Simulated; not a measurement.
TiNi

The calculation's input:

```
crystal:
  lattice:
    - [2.8837, 0.0, 0.0]
    - [0.0, 4.1062, 0.0]
    - [-0.6445746915, 0.0, 4.6226773873]
  atoms:
    - { symbol: Ti, position: [0.4113, 0.75, 0.7184] }
    - { symbol: Ti, position: [0.5887, 0.25, 0.2816] }
    - { symbol: Ni, position: [0.9613, 0.25, 0.8252] }
    - { symbol: Ni, position: [0.0387, 0.75, 0.1748] }
basis:
  ecutwfc: 420
kpoints:
  mp_grid: { grid: [14, 10, 10] }
hamiltonian:
  xc: pbesol
scf:
  occupations: { method: gaussian, width: 0.1 }
output:
  forces: true
  stress: true
  eigenvalues: true
  write_density: true
  write_potential: true
  elf: true
  volumetric_format: npy
relax:
  adjacent_minimum: "off"
  f_tol: 0.005
  max_steps: 80
  cell: { stress_tol: 0.05 }
```

Command:

```sh
dft run input.yaml --threads 2 --pin off --max-ram 5120MiB --backend cpu --events-out ev --progress --plain --runs-dir out
```

Below, planes, directions and counts refer to the conventional cell (a = 2.89 Å, b = 3.98 Å, c = 4.72 Å, α = 90.00°, β = 102.23°, γ = 90.00°).

The fields are those of the relaxed geometry.

Space group P2₁/m; computed without spin polarisation.

All numbers below come from DFT PBEsol, scalar-relativistic, plane waves, PAW.

### What can the converged valence pseudo-density and electron localisation function tell about the bonding?

Ti–Ni (2.50 Å): ρ at the midpoint is about 0.33 e/Å³; the ELF is about 0.25 at the midpoint; no localised pair shows between them.
Ti–Ni (2.53 Å): ρ at the midpoint is about 0.32 e/Å³; the ELF is about 0.25 at the midpoint (no shared electron pair shows on this line).

### Does the calculation make it a metal, or give it a gap?

It has no gap at the Fermi level at this level of theory.

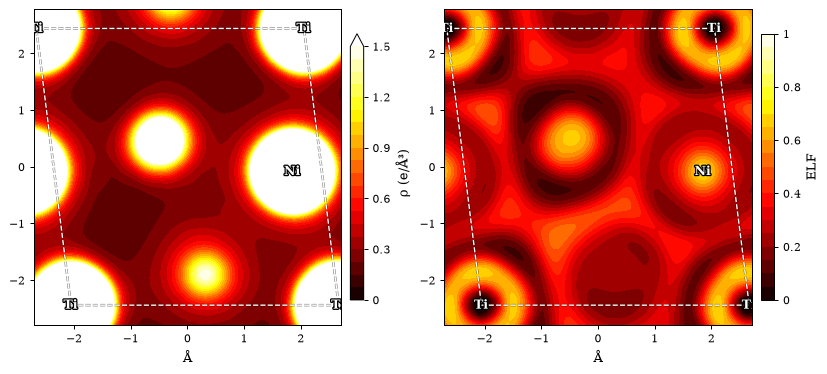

Computed valence pseudo-density and electron localisation function on the (11̄0) plane of the conventional cell, in this order. Atoms just off the plane (Ti, 0.6 Å away and Ni, 0.7 Å away) can leave unmarked features too.

Run time: the PBEsol cell relaxation behind this (4 atoms in its input) took 4.5 min (wall time) on 2 threads of Intel Xeon at 2.7 GHz, with a peak memory of 0.92 GiB. The host was shared with other jobs. The program was a development build.
